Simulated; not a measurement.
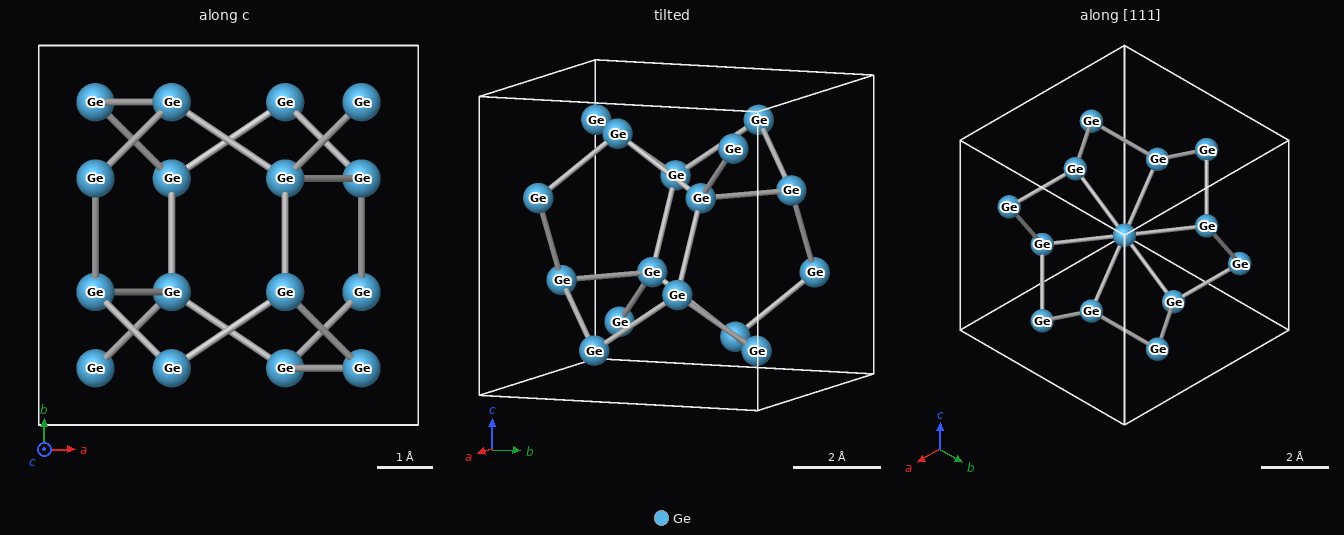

View along the c axis, slightly off an axis and along [111], drawn as a ball-and-stick model. Lines trace the edges of the conventional unit cell.

The element is germanium. It takes space group Ia-3 (No. 206) on a body-centred cubic lattice. The cell holds 16 atoms. The neighbours of Ge are four Ge in a distorted tetrahedral arrangement at about 2.4 to 2.5 Å. The bonds build a three-dimensional framework.

The cell started as a structure listed in the Materials Project. Earlier steps of the study, as a rule a relaxation of our own, may have changed the cell and positions, so they can lie some per cent off the listed ones. It was the input of a calculation with the program.

Timing: a run of the PBEsol single point behind this (8 atoms in its input) took 2.5 s of wall time on 2 threads of Arm Neoverse V2, with a peak memory of 0.48 GiB. The host was shared, and the program was a development build.
